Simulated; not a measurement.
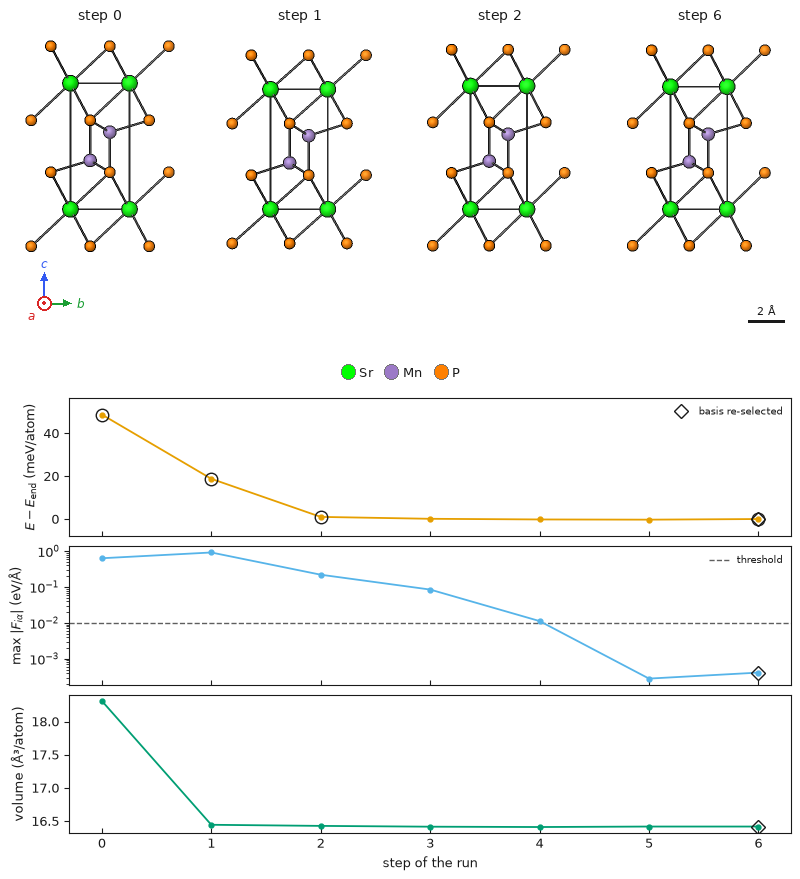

Frames of a relaxation of solid SrMn2P2 (set up in P-3m1), marked on the history of the run. The picture is a ball-and-stick view of the cell of the calculation, seen along the a axis.

The run lets cell and atoms move.

Theory: Kohn-Sham DFT of a periodic cell, LDA, built-in PAW.

Input file:
```yaml
crystal:
  lattice:
    - [3.8517263772, 0.0, 0.0]
    - [-1.9258631886, 3.3356928911, 0.0]
    - [0.0, 0.0, 7.125747]
  atoms:
    - { symbol: Sr, position: [0.0, 0.0, 0.0] }
    - { symbol: Mn, position: [0.3333333333, 0.6666666667, 0.612226], spin: 4.0 }
    - { symbol: Mn, position: [0.6666666667, 0.3333333333, 0.387774], spin: 4.0 }
    - { symbol: P, position: [0.3333333333, 0.6666666667, 0.294059] }
    - { symbol: P, position: [0.6666666667, 0.3333333333, 0.705941] }
hamiltonian:
  xc: lda
  pseudopotentials: { kind: paw }
magnetization:
  spin_polarized: true
kpoints:
  mp_grid: { grid: [6, 6, 3] }
scf:
  occupations: { method: fermi_dirac, width: 0.05 }
output:
  forces: true
  stress: true
  eigenvalues: true
relax:
  f_tol: 0.01
  max_steps: 40
  cell: { stress_tol: 0.05, p_target: 2.0 }
```

Run as
```bash
dft run input.yaml --threads 2 --pin off --max-ram 5632MiB --backend cpu --events-out ev --progress --plain --runs-dir out
```

**What happens along the run?**

After 5 accepted moves (6 points after the start) the energy has fallen by 48.7 meV per atom. With the target pressure of 2 GPa, the enthalpy E + pV changes by −72.3 meV per atom. The largest force component goes from 0.64 to 0.00041 eV/Å. Pressure: −8.77 GPa at the start and 1.99 GPa at the end. At 1 point the geometry stayed and the basis and grid were re-selected for the new cell (energy shift of 0.3 meV per atom at most each time). The largest moves relative to the cell, 0.022 Å, are those of P atoms. By element the largest moves are P 0.022 Å, Mn 0.005 Å. Sr stays in place. The volume changes by −10.3 %, with a = b 3.852 → 3.698 Å (−4.0 %), c 7.126 → 6.930 Å (−2.8 %). Among the contacts that change: Mn–P 2.322 → 2.224 Å, Mn–Mn 2.739 → 2.647 Å, P–Sr 3.055 → 2.967 Å, Mn–P 2.267 → 2.187 Å. The space group stays P-3m1 (No. 164). Cost: 41 s on 2 threads of Arm Neoverse V1, on a shared host, peak memory 0.43 GiB. From step 0 to 1: P atoms move most (0.06 Å), volume −10.2 %, energy −30.0 meV per atom. From step 1 to 2: P atoms move most (0.07 Å), volume −0.1 %, energy −17.8 meV per atom. From step 2 to 6: Mn atoms move most (0.03 Å), energy −1.0 meV per atom.

| step | E − E(0), meV/atom | largest force component, eV/Å | pressure, GPa | volume, Å³/atom | note |
| --- | --- | --- | --- | --- | --- |
| 0 | 0.00 | 0.6357 | -8.77 | 18.311 |  |
| 1 | -29.96 | 0.9199 | 0.70 | 16.445 |  |
| 2 | -47.73 | 0.2210 | 1.88 | 16.428 |  |
| 3 | -48.61 | 0.0852 | 1.92 | 16.416 |  |
| 4 | -48.92 | 0.0113 | 2.04 | 16.411 |  |
| 5 | -49.01 | 0.0003 | 2.00 | 16.418 |  |
| 6 | -48.72 | 0.0004 | 1.99 | 16.418 | same geometry, new basis |

Limits of the set-up: only the magnetic order of this start and cell was tried (total moment 2.6 μB per cell).
